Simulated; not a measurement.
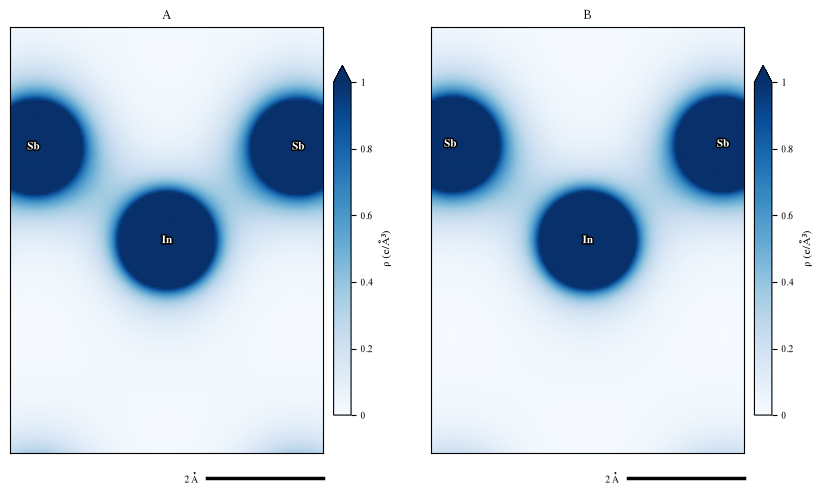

InSb. The valence pseudo-density of two cells that differ in size, on the (101̄) plane of each (indices in the axes of the calculation cell), at one length scale and on one colour scale; one has 33.6 and the other 36.7 Å³ an atom.

Space group F-43m.

Method: DFT PBEsol, scalar-relativistic, plane waves, PAW.

Core electrons are frozen (PAW), and the valence fields are smoothed inside the atomic spheres.

The larger cell:

```xyz
2
Lattice="0.0000 3.3239 3.3239 3.3239 0.0000 3.3239 3.3239 3.3239 0.0000" Properties=species:S:1:pos:R:3 pbc="T T T"
In    0.0000    0.0000    0.0000
Sb    1.6619    1.6619    1.6619
```

The smaller cell: a = 4.564 Å, b = 4.564 Å, c = 4.564 Å, α = 60.00°, β = 60.00°, γ = 60.00°.

Question: Which is the denser cell? Describe the effect of the change.

Answer: Panel A is the smaller cell, by 8 % in volume. From the larger cell to the smaller, the shortest In–Sb contact goes from 2.88 to 2.79 Å, and the density at its midpoint from 0.33 to 0.37 e/Å³; the pressure goes from −2.2 to 1.4 GPa.

Of two timed runs behind this (PBEsol single point; inputs of 2 atoms), the shorter took 13 s of wall time and the longer 17 s, on one thread of Intel Xeon Platinum 8259CL (Skylake/Cascade Lake). The hosts were shared, and the program was a development build.
